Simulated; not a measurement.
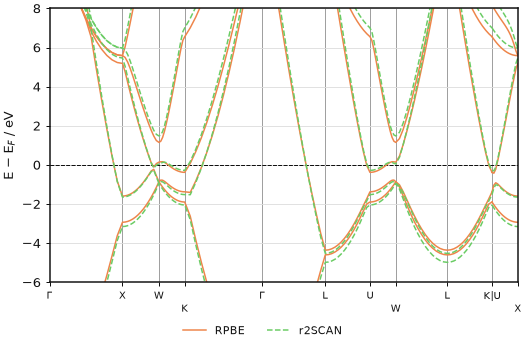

Band structures of fcc Al, space group Fm-3m, 1 atom in the primitive cell (cubic a = 4.050 Å), by two methods on the same cell. Each is counted from its own Fermi level.

Question: How do the methods compare?

Answer: Both give a metal. Levels within 1 eV of the Fermi level differ by 0.07 eV on average and by 0.12 eV at most (between U and X). Filled levels 1 to 5 eV under it lie 0.17 eV higher on average in RPBE than in r2SCAN.

Settings. RPBE: built-in PAW, no spin polarisation, no spin-orbit coupling, 11×11×11 k mesh, 420 eV cutoff, Fermi-Dirac smearing of 0.05 eV. r2SCAN: built-in PAW, no spin polarisation, no spin-orbit coupling, 11×11×11 k mesh, 500 eV cutoff, Fermi-Dirac smearing of 0.05 eV.

The PAW data sets were made with another functional.

Wall time of the runs: RPBE band structure, 0.53 s on 2 threads of Arm Neoverse V2; r2SCAN band structure, 1.6 s on 2 threads of Intel Xeon Platinum 8259CL (Skylake/Cascade Lake). This isn't a like-for-like benchmark. The hosts were shared, and the program was a development build.
